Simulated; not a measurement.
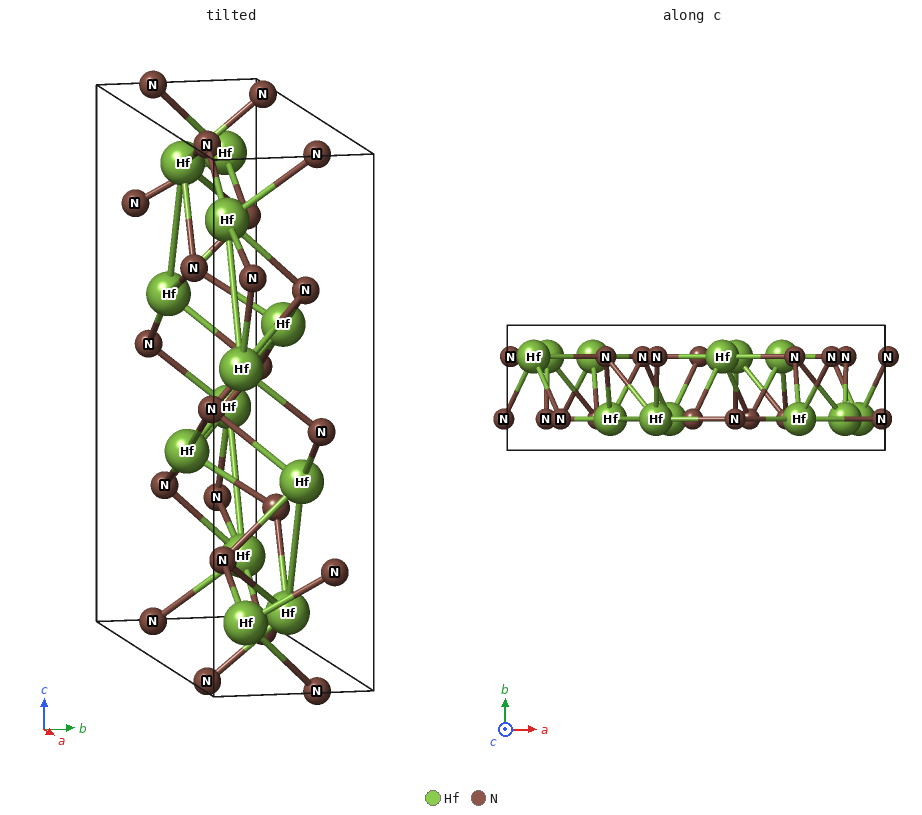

Ball-and-stick drawing of the structure, looking slightly off an axis and along the c axis. The conventional unit cell is drawn as a box.

Hf$_{3}$N$_{4}$, space group Pnma (No. 62), a = 9.796 Å, b = 3.235 Å, c = 10.687 Å, α = 90.00°, β = 90.00°, γ = 90.00°. The starting point was a structure listed in the Materials Project. Earlier steps of the study may have refined or changed the cell and positions. It went into a calculation with the program.

This one geometry was computed with an electronic-structure code (DFT, plane waves, PAW) at five levels of theory: PBE0, HSE06, PBE, PBE with spin-orbit coupling and r2SCAN. It was relaxed beforehand with r2SCAN.

Q: Which level gives the highest pressure at this volume, and what does that say about its equilibrium volume?

A: Highest: PBE (3.9 GPa) and PBE with spin-orbit coupling (3.5 GPa), which points to the largest equilibrium volume. Lowest, with the smallest volume: PBE0 (0.0 GPa), HSE06 (-0.2 GPa) and r2SCAN (0.0 GPa). Levels within 0.5 GPa of each other can't be told apart.

Q: How does the band gap change with the level of theory?

A: PBE with spin-orbit coupling: a gap of 1.02 eV, direct; PBE: a gap of 1.02 eV, direct; r2SCAN: a gap of 1.37 eV, direct; HSE06: a gap of 1.93 eV, direct; PBE0: a gap of 2.63 eV, direct.

Q: Collect the results in a table.

A:
| level | cutoff (eV) | k-mesh of the run's cell | gap (eV) | pressure (GPa) |
| --- | --- | --- | --- | --- |
| PBE0 | 420 | 2×4×2 | 2.63 | 0.0 |
| HSE06 | 420 | 2×4×2 | 1.93 | -0.2 |
| PBE | 420 | 4×8×4 | 1.02 | 3.9 |
| PBE with spin-orbit coupling | 420 | 4×8×4 | 1.02 | 3.5 |
| r2SCAN | 500 | 4×8×4 | 1.37 | 0.0 |

Gaps are taken on the k-mesh, the band path or extra points of each run.

Run times: 5 timed runs behind this (inputs of 28 atoms) took 25 s to 4.7 min of wall time each (median 44 s), on one NVIDIA H100 GPU, with 4 threads of AMD EPYC 7R13 (Zen 3). For example: PBE band structure, 25 s; r2SCAN single point, 34 s; HSE06 single point, 3.6 min; PBE0 single point, 4.7 min. The times give a sense of scale, and aren't a controlled comparison. The hosts were shared with other jobs. The program was a development build.
